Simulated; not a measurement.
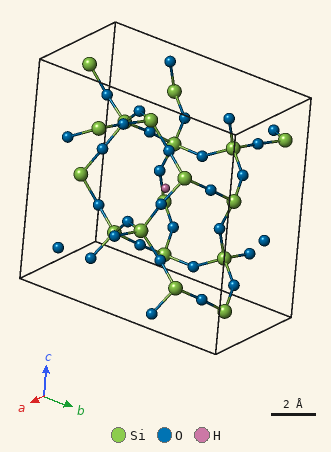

This is the input geometry for a relaxation of a defect cell of composition Si16HO32 (cell charge +1). The picture is a ball-and-stick view of the cell of the calculation (origin shifted), seen slightly off an axis.

Case: H interstitial, charge +1, atoms relaxed at the host's cell.

Level of theory: DFT PBE, scalar-relativistic, plane waves, PAW.

Settings: plane-wave cutoff 420 eV; k-point mesh 2 × 2 × 2; occupations gaussian; smearing width 0.01 eV; mesh shifted by (0.5, 0.5, 0.5); no spin polarisation; atoms relaxed in a fixed cell; force threshold 0.025 eV/Å; at most 45 steps.

```xyz
49
Lattice="2.5030 8.4041 -4.4607 2.5030 -8.4041 -4.4607 -10.0940 0.0000 0.0471" Properties=species:S:1:pos:R:3 pbc="T T T"
Si    2.1218   -0.5103   -7.4345
Si   -0.3768   -0.5345   -2.9469
Si   -2.9224   -0.5370   -7.4364
Si   -5.3795   -0.4890   -2.9581
Si    0.3301   -4.6846   -5.8864
Si    0.3034    3.6482   -5.8943
Si   -4.7063   -4.7162   -5.9002
Si   -4.7145    3.6830   -5.8993
Si   -2.8827    0.5764   -1.4213
Si   -0.4038    0.5014   -5.8834
Si   -7.9165    0.5350   -1.4413
Si   -5.4172    0.5333   -5.9031
Si    0.3503    4.7509   -2.9798
Si    0.3054   -3.6902   -2.9350
Si   -4.6893    4.7302   -2.9760
Si   -4.6975   -3.6449   -2.9731
O     0.9585    0.2990   -2.5380
O     3.4139    0.3523   -6.9559
O    -4.0933    0.3840   -2.4857
O    -1.6339    0.3125   -6.9273
O    -0.9545   -3.8228   -6.3873
O    -0.9901    4.5076   -6.3732
O    -5.9875   -3.8350   -6.3752
O    -6.0580    4.5050   -6.3040
O    -0.8646   -8.3687   -4.4272
O    -0.8581   -0.0557   -4.4248
O    -5.8807   -8.3798   -4.4315
O    -5.8578    0.0543   -4.4138
O    -0.9331    3.9000   -2.4591
O    -0.9765   -4.5898   -2.4926
O    -5.9735    3.8671   -2.4788
O    -6.0363   -4.4426   -2.5165
O    -2.5424    2.1516   -1.3407
O    -0.0651    2.0787   -5.7880
O    -7.5901    2.1175   -1.3882
O    -5.0051    2.0943   -5.8845
O     0.7881    4.1990   -4.4441
O     0.7824   -4.1575   -4.4172
O    -4.2188    4.1717   -4.4294
O    -4.2373   -4.1959   -4.4324
O     0.8974   -0.3372   -6.3803
O    -1.5695   -0.2604   -1.8803
O    -4.1610   -0.3737   -6.3968
O    -6.6047   -0.3111   -1.9029
O     2.4931   -2.0804   -7.5346
O    -0.0895   -2.1244   -2.9441
O    -2.5632   -2.1074   -7.5481
O    -4.9798   -2.0536   -3.0409
H     2.4792   -2.0554   -4.4620
```

### What does the optimiser find from here?

After 21 accepted moves (22 points after the start) the energy has fallen by 4.552 eV per cell of the calculation. The largest force component goes from 0.74 to 0.016 eV/Å. 1 step only repeated the SCF at the same geometry. The atom that moves furthest is H49 (1.73 Å roughly along [1 1 1]). By element the largest moves are H 1.73 Å, O 0.84 Å, Si 0.38 Å. The cell doesn't change. Near-neighbour distances that change, for instance: O45–H49 3.073 → 0.985 Å, Si13–O45 1.616 → 1.793 Å, Si1–O18 1.626 → 1.596 Å, Si10–O41 1.626 → 1.653 Å. New near contacts form, among them: O45–H49 (3.07 → 0.99 Å). Bond angles that change, for instance: Si1–O45–Si13 173.1° → 144.5°, Si5–O33–Si9 174.0° → 156.7°, Si7–O35–Si11 175.8° → 160.1°.

The end point in the same view:

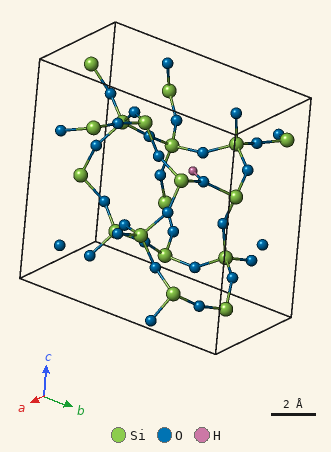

Limits of the set-up: the cell is charged, on a uniform background, and energies carry no finite-size correction.

Time and hardware: the PBE relaxation behind this (49 atoms in its input) needed 4.8 min on 4 threads of Intel Xeon 6975P-C (Granite Rapids), with a peak memory of 2.7 GiB. The command was `dft run input.yaml --threads 4 --pin off --max-ram 10240MiB --backend cpu --events-out ev --progress --plain --runs-dir out`. The machine was shared, so the time is rough. The program was a development build.
